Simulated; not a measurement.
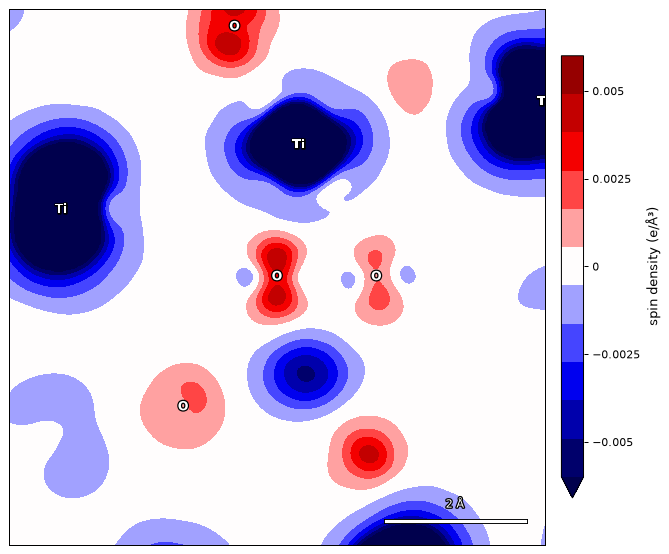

Figure 1: Interstitial O in TiO2 (48-site supercell, charge −1 at the neutral defect's positions). Spin density (up less down): a map on a plane through the defect site (centre) and two of its neighbours; periodic copies of the defect may show near the edges.

Host space group Pbcn; k mesh 2×2×2, Gaussian smearing of 0.05 eV; spin-polarised; the charge is compensated by a uniform background, with no correction for the cell's size. The O atom has relaxed 0.8 Å away from where it was put; distances are from its end position. Periodic copies of the defect are only 8.7 Å apart, so its states may overlap. The defect started at one place with small seeded moments; other sites and spin states weren't tried.

Level of theory: DFT PBE, scalar-relativistic, plane waves, PAW.

The plotted fields are those of the smooth pseudo-waves, so they aren't physical inside the PAW spheres.

> How large is the moment, and where does it sit?

The supercell carries 0.7 μB, not a whole number, so levels are partly filled under the smearing. The unpaired spin is spread over 16 of the cell's 16 Ti atoms, so it isn't localised in this cell: about 15 % lies on the four atoms within 2.0 Å of the site, out of 49. Shares are sums over atomic cells sized by the Bader volumes. The cell has no gap at its Fermi level, so the moment rests on partly filled levels; PBE's spreading of carriers and the small cell can cause this, and an isolated defect may keep a whole moment. Semilocal functionals often fail to trap an extra electron as a polaron in such oxides.

Run times: 5.5 min (charged defect) and 11 s (perfect supercell), on 4 threads of Arm Neoverse V2, on a shared host.
